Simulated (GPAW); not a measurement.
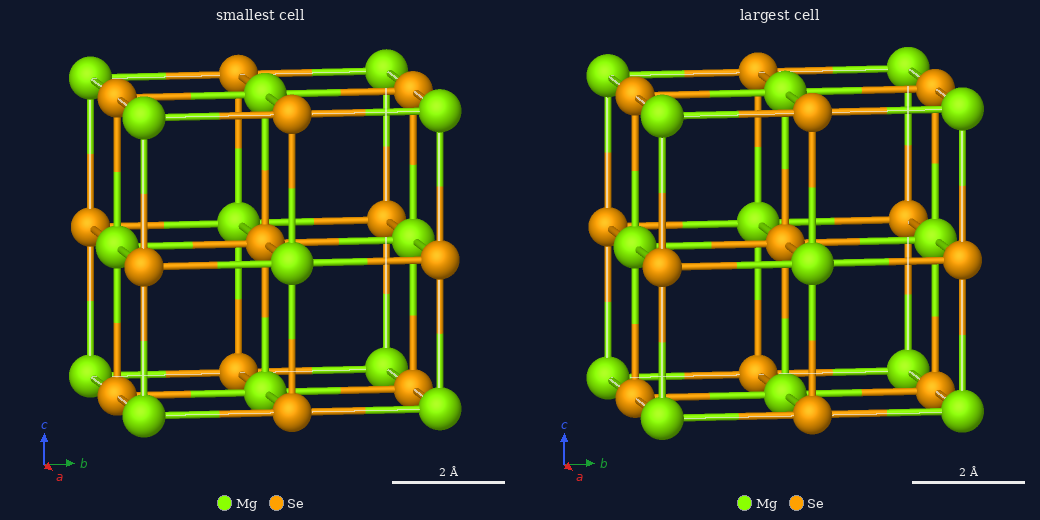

MgSe, rock salt (NaCl type), space group Fm-3m (No. 225), relaxed (cell and atoms, zero pressure) with five choices of dispersion term on top of PBEsol; the smallest and the largest of the relaxed conventional cells are drawn to one scale (sticks follow a distance rule). The start was a structure as deposited in the Crystallography Open Database.

Alike in all runs: GPAW 26.7.0; functional PBEsol; potentials PAW data sets generated in the run's folder for this functional; cutoff 800 eV; k mesh 8 × 8 × 8 on the run's cell of 2 atoms; occupations fermi-dirac, width 0.05 eV; no spin polarisation; no spin-orbit coupling.

| level | volume (Å³/atom) | a (Å) | gap (eV) |
| --- | --- | --- | --- |
| D3 | 19.83 | 5.413 | 1.81 |
| none | 20.25 | 5.451 | 1.78 |
| D4 | 19.84 | 5.414 | 1.81 |
| D3(BJ)-ATM | 19.53 | 5.386 | 1.83 |
| D3(BJ) | ? | ? | ? |

**What does D3(BJ) give?**

Volume 19.41 Å³/atom; a 5.375 Å; gap 1.84 eV. That is the smallest volume of all.

**Order the levels by the relaxed volume, smallest first.**

D3(BJ) (19.41 Å³/atom), D3(BJ)-ATM (19.53 Å³/atom), D3 (19.83 Å³/atom), D4 (19.84 Å³/atom), none (20.25 Å³/atom). Rows within a few tenths of a per cent can't be told apart.

Gaps are the least found on the k-mesh, which can miss the band edges.

Caveat: later steps reuse the first step's grids; semilocal functionals give gaps below the measured ones.

Cost: 5 timed runs behind this (inputs of 2 atoms) needed 15 to 51 s of wall time each (median 31 s), on one thread of Intel Xeon 6975P-C (Granite Rapids). For example: PBEsol cell relaxation, 15 s; PBEsol+D3(BJ) cell relaxation, 30 s; PBEsol+D3 cell relaxation, 31 s; PBEsol+D4 cell relaxation, 51 s. This isn't a like-for-like benchmark. The hosts were shared with other jobs.
